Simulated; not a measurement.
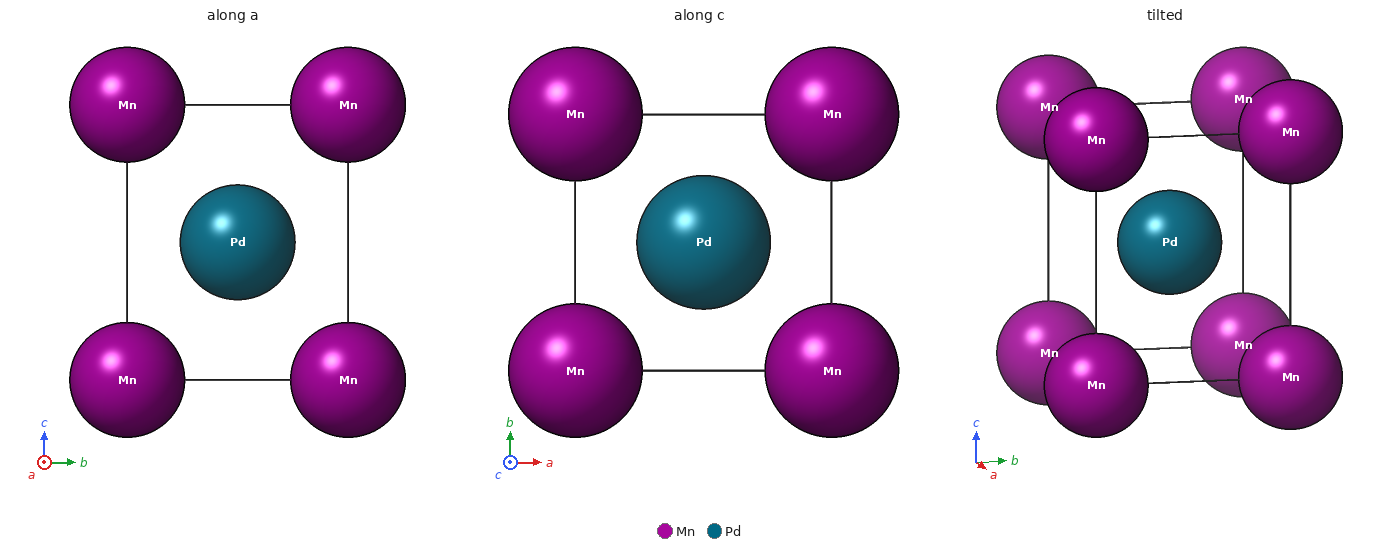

The figure gives a spheres-only picture of the atoms, viewed along the a axis, along the c axis and slightly off an axis. The edges of the conventional unit cell are marked.

Question: Formula?

Answer: MnPd. The cell holds 1 Mn, 1 Pd, counting shared atoms by their share.

Question: To which lattice type does it belong?

Answer: Primitive tetragonal.

Question: Give the prototype.

Answer: CuAu (L1₀) type.

Provenance: a structure as deposited in the Crystallography Open Database. Earlier steps of the study may have refined or changed the cell and positions. The program was used for an electronic-structure calculation on it.

At this level of theory the cell isn't at rest (stretched, at -4 GPa), so its distances can differ from those at equilibrium, the more so the softer the solid.

Timing: the PBE single point behind this (4 atoms in its input) took 62 s of wall time on one thread of Arm Neoverse V1, with a peak memory of 0.86 GiB. The host was shared, so the time is rough. The program was a development build.
